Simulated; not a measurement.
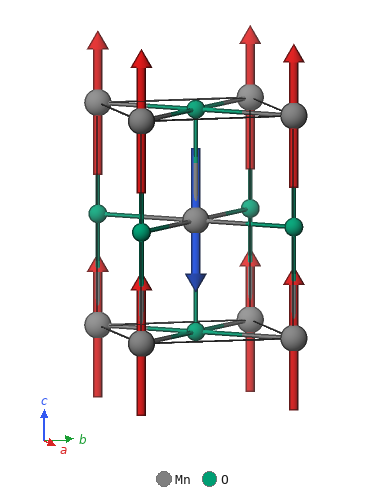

Crystal structure, ball-and-stick style, seen slightly off an axis. Thin lines show the cell (the run's own, in a reduced setting), with boundary atoms drawn in all their periodic places. Arrows are the site magnetic moments above 0.25 μB (those induced on non-metal atoms are left out); longer means larger, and red and blue are up and down (without spin-orbit coupling the axis itself is arbitrary).

This is the state reached for MnO. Electronic-structure method: unnamed code, DFT PBE+U, scalar-relativistic, plane waves, PAW. Parameters: E_cut = 420 eV, k-points about 0.33 Å⁻¹ apart, Gaussian smearing of 0.05 eV, U_eff = 3.90 eV on Mn d, collinear spins.

**What is the magnetic arrangement?**

Antiferromagnetic (within this cell). Site moments: 1 Mn +4.3 μB and 1 Mn −4.3 μB. The net spin moment of the whole cell is 0.0 μB.

Its origin is a structure as deposited in the Crystallography Open Database. Earlier steps of the study, as a rule a relaxation of our own, may have changed the cell and positions, so they can lie some per cent off the listed ones. It was run through an electronic-structure code as a DFT input.

Run time: a run of the PBE+U single point behind this (4 atoms in its input) took 4.1 s of wall time on 4 threads of Arm Neoverse V2, with a peak memory of 0.59 GiB. Command: `dft run input.yaml --threads 4 --pin off --max-ram 7168MiB --backend cpu --events-out ev --progress --plain --runs-dir out`. The host was shared, so the time is rough. The program was a development build.
